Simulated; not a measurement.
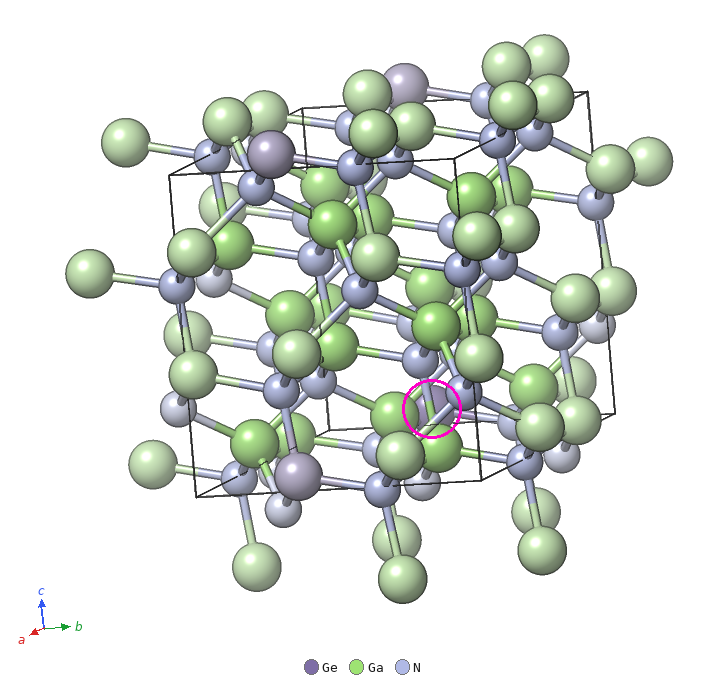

Crystal structure, ball-and-stick style, seen slightly off an axis. One simulation cell is framed, with atoms on its boundary repeated. Atoms just outside the outline that bond to atoms inside are added, in fainter colours.

Cell constants: a = 7.57 Å, b = 7.57 Å, c = 7.57 Å, α = 78.22°, β = 78.22°, γ = 78.22°.

The composition is Ga17GeN18.

Q: State the lattice type.

A: Rhombohedral (trigonal R) lattice; the crystal system is trigonal.

Q: How many neighbours does Ga have, and of what kind?

A: Four N in a tetrahedral arrangement at about 1.9 to 2.0 Å.

Q: What kind of network do the bonds form?

A: The bonds build a three-dimensional framework.

Q: State the coordination numbers.

A: As the bonds are drawn, the neighbour counts come to N 4.

Its origin is a structure listed in the Materials Project, repeated into a supercell with a point defect put in. The atoms were relaxed in a fixed cell with DFT PBEsol, scalar-relativistic, plane waves, PAW.

Timing: the PBEsol relaxation behind this (36 atoms in its input) took 16 s of wall time on 8 threads of Arm Neoverse V2, with a peak memory of 1.2 GiB. The host was shared with other jobs. The program was a development build.
